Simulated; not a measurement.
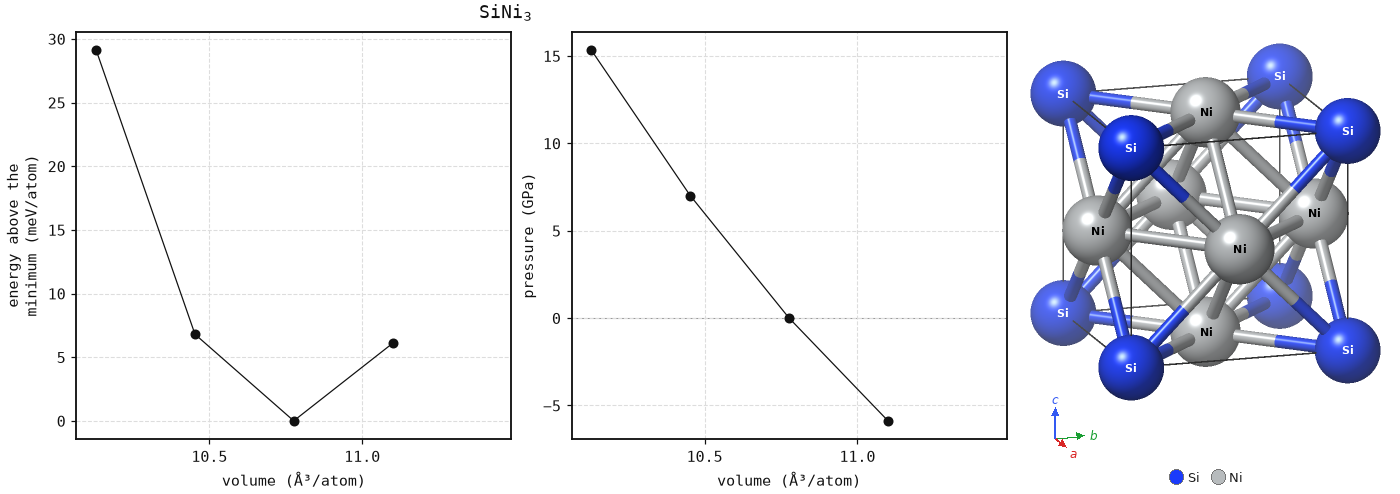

Plotted: energy above the minimum and pressure against volume for SiNi₃, space group Pm-3m (No. 221). The conventional cell is drawn beside the plot.

Cell as given: a = 3.506 Å, b = 3.506 Å, c = 3.506 Å, α = 90.00°, β = 90.00°, γ = 90.00°; 4 atoms.

Method: third-order Birch-Murnaghan fit to density functional energies at scaled volumes of the given relaxed cell, shape and atoms relaxed at each volume (as far as symmetry leaves them free); energies count from the fitted minimum; plane waves with PAW datasets, Γ-centred k mesh. Level: PBE, no spin polarisation.

| setting | value |
| --- | --- |
| wave cutoff | 420 eV |
| k mesh | 12×12×12 |
| occupations | Gaussian |
| smearing width | 0.1 eV |

The point at volume 11.423 Å³/atom is left out of the plot. What does the calculation give there?

```
volume (Å³/atom)  energy above the minimum (meV/atom)  pressure (GPa)
          11.423                                 23.1          -10.82
```

Keep in mind: no spin polarisation, a magnetic state may lie lower.

Timing: 5 of the runs behind this (inputs of 4 atoms) took 2.9 to 18 s of wall time each (median 4 s), on one thread of Intel Xeon 6975P-C (Granite Rapids) or Intel Xeon Platinum 8581C (Emerald Rapids). The hosts were shared, so the times are rough. The program was a development build.
